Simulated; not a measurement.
System Te8Rh3 (space group R-3, No. 148); source of the atomic positions: the geometry relaxed with DFT PBE+D3(BJ), scalar-relativistic, plane waves, PAW.

```
Te Rh
1.0
     9.13402    0.00000    0.00000
    -4.56701    7.91029    0.00000
     0.00000    0.00000   10.91577
Te Rh
24 9
Direct
  0.00000 0.00000 0.63176
  0.00000 0.00000 0.36824
  0.91302 0.33092 0.45279
  0.41790 0.08698 0.45279
  0.66908 0.58210 0.45279
  0.08698 0.66908 0.54721
  0.58210 0.91302 0.54721
  0.33092 0.41790 0.54721
  0.66667 0.33333 0.96509
  0.66667 0.33333 0.70157
  0.57968 0.66425 0.78612
  0.08457 0.42032 0.78612
  0.33575 0.91543 0.78612
  0.75365 0.00241 0.88055
  0.24876 0.24635 0.88055
  0.99759 0.75124 0.88055
  0.33333 0.66667 0.29843
  0.33333 0.66667 0.03491
  0.24635 0.99759 0.11945
  0.75124 0.75365 0.11945
  0.00241 0.24876 0.11945
  0.42032 0.33575 0.21388
  0.91543 0.57968 0.21388
  0.66425 0.08457 0.21388
  0.16667 0.33333 0.33333
  0.16667 0.83333 0.33333
  0.66667 0.83333 0.33333
  0.83333 0.66667 0.66667
  0.83333 0.16667 0.66667
  0.33333 0.16667 0.66667
  0.50000 0.00000 0.00000
  0.50000 0.50000 0.00000
  0.00000 0.50000 0.00000
```

Bonds are taken as Rh–Te below 3 Å and Te–Te below 3.2 Å. Atoms with one bond or none are removed and atoms with two bonds are replaced by edges, until no such atom is left.

Derive the underlying net.

The result is a trinodal (3,4,6)-connected, three-periodic net: Te(18f) is a 3-connected node; Te(6c) is a 4-connected node; Rh is a 6-connected node, in the ratio 6:2:3. It is a single net, without interpenetration.

```csv
node,links,point symbol,coordination sequence
Te(18f),3,5^3,3 12 26 47 80 131
Te(6c),4,5^6,4 18 30 57 96 139
Rh,6,5^8.6^2.7^2.8^3,6 14 34 58 98 130
```

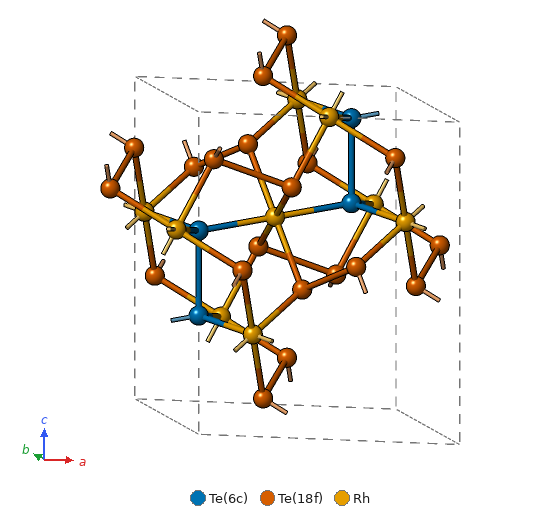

Nodes are coloured by topological kind. Edges to nodes outside the piece are drawn as stubs.

Time and hardware: the PBE+D3(BJ) cell relaxation behind this (11 atoms in its input) needed 3.2 min (wall time) on 4 threads of Arm Neoverse V2, with a peak memory of 1.5 GiB. Command: `dft run input.yaml --threads 4 --pin off --max-ram 8192MiB --backend cpu --events-out ev --progress --plain --runs-dir out`. The host was shared, so the time is rough. The program was a development build.
